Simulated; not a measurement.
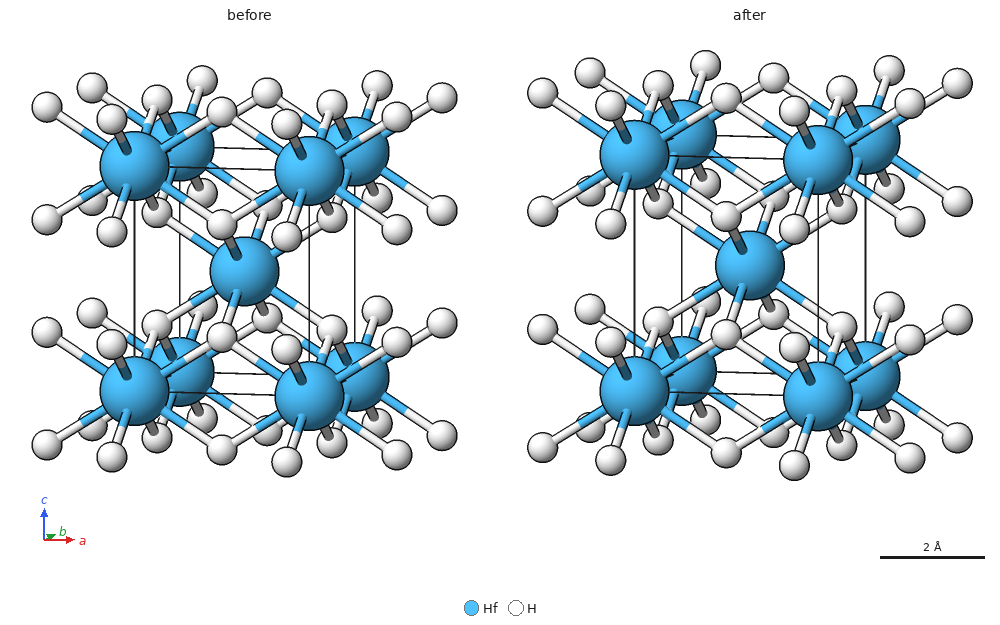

Left: a symmetric starting cell of HfH₂. Right: the same structure after one change, at the same scale. The picture is a ball-and-stick view of the conventional cell (2 times the calculation's cell), seen slightly off an axis. Lengths and directions refer to the drawn axes.

These are results of DFT r2SCAN, scalar-relativistic, plane waves, PAW, not measurements. (plane-wave cutoff 500 eV; k-point mesh 16 × 16 × 16; occupations gaussian; smearing width 0.1 eV; no spin polarisation)

**What was changed?**

All lengths are scaled by +4.9 % (volume +15.6 %), the atoms keeping their fractional coordinates. No relaxation follows. The starting cell wasn't computed here and needn't be at equilibrium, so the pressure needn't be due to the change alone.

**And its effect?**

The pressure is −18.5 GPa (not all of it need come from the change, since the unchanged cell can be under pressure at this level too). The principal stresses (compression positive) are −17.7 GPa along c and −18.9 GPa across it. All forces vanish by symmetry. Near-neighbour distances before and after: H–Hf 2.053 → 2.154 Å. The space group stays I4/mmm (No. 139).

The r2SCAN single point behind this (3 atoms in its input) needed 24 s of wall time on one thread (processor not recorded). The program was a development build.
